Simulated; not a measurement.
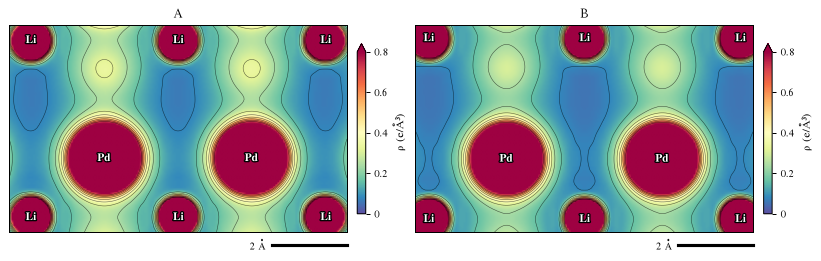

LiPd. The valence charge density (pseudo) of two cells that differ in size and shape, on the (110) plane of each (indices in the axes of the calculation cell), at one length scale and on one colour scale; one has 12.4 and the other 13.7 Å³ an atom.

Level of theory: DFT PBE, scalar-relativistic, plane waves, PAW.

The density is the valence pseudo-density of a PAW calculation; it isn't the true density close to the nuclei.

The larger cell:

```
Li Pd
1.0
     2.76730    0.00000    0.00000
    -1.38365    2.39655    0.00000
     0.00000    0.00000    4.13060
Li Pd
1 1
Direct
  0.00000 0.00000 0.00000
  0.33333 0.66667 0.50000
```

The smaller cell: a = 2.709 Å, b = 2.709 Å, c = 3.907 Å, α = 90.00°, β = 90.00°, γ = 120.00°.

**Which is the denser cell? Describe the effect of the change.**

Panel A is the smaller cell, by 9 % in volume. From the larger cell to the smaller, Li–Pd goes from 2.61 to 2.50 Å, and the density at its midpoint from 0.23 to 0.28 e/Å³; the pressure goes from 2.7 to 13 GPa.

Wall-clock times with 2 atoms in the input: PBE single point, 10 s; PBE fixed-volume relaxation, 33 s. They ran on one thread (processor not recorded). The times give a sense of scale, and aren't a controlled comparison. The program was a development build.
